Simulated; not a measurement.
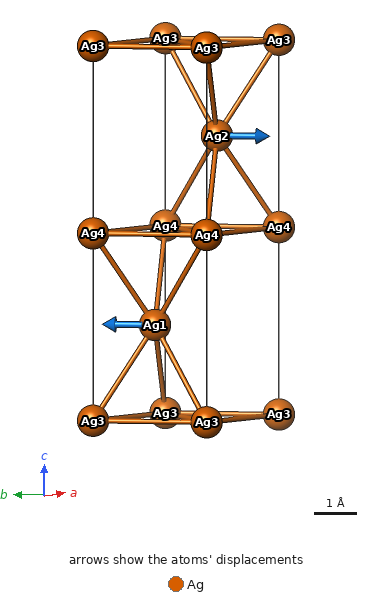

The lowest optical mode of solid Ag relaxed at 7 GPa, space group P6₃/mmc (No. 194), at the zone centre. The blue arrows give the relative displacements of the atoms. A ball-and-stick model of the cell of the calculation, seen from a free direction.

All numbers below come from DFT LDA, scalar-relativistic, plane waves, PAW.

The input:
```yaml
crystal:
  lattice:
    - [2.7865565316, 0.0, 0.0]
    - [-1.3932782658, 2.4132287455, 0.0]
    - [0.0, 0.0, 9.1181348407]
  atoms:
    - { symbol: Ag, position: [0.3333333333, 0.6666666667, 0.25] }
    - { symbol: Ag, position: [0.6666666667, 0.3333333333, 0.75] }
    - { symbol: Ag, position: [0.0, 0.0, 0.0] }
    - { symbol: Ag, position: [0.0, 0.0, 0.5] }
basis:
  ecutwfc: 420
kpoints:
  mp_grid: { grid: [18, 18, 6] }
hamiltonian:
  xc: lda
scf:
  occupations: { method: fermi_dirac, width: 0.15 }
output:
  eigenvalues: true
phonons:
  method: dfpt
  eigenvectors: true
```

Launched with:
```bash
dft run input.yaml --threads 1 --pin off --max-ram 3072MiB --backend cpu --events-out ev --progress --plain --runs-dir out
```

The frequencies depend somewhat on the k-mesh and the smearing.

**Is the structure stable against all modes at this point?**

Yes: this softest mode has a real frequency, and so have all others here. That speaks for this wave vector alone: the rest of the zone isn't judged here. This is the E₂g mode (doubly degenerate; one member of the set is drawn) at 60 cm⁻¹, the lowest optical level, Raman-active by symmetry. The Ag (2a) atoms stay at rest; atoms of one kind move against one another, with no net shift of their sublattice.

Time and hardware: the LDA phonon run behind this took 16 min on one thread of Intel Xeon at 2.7 GHz, with a peak memory of 2.8 GiB. The host was shared, and the program was a development build.
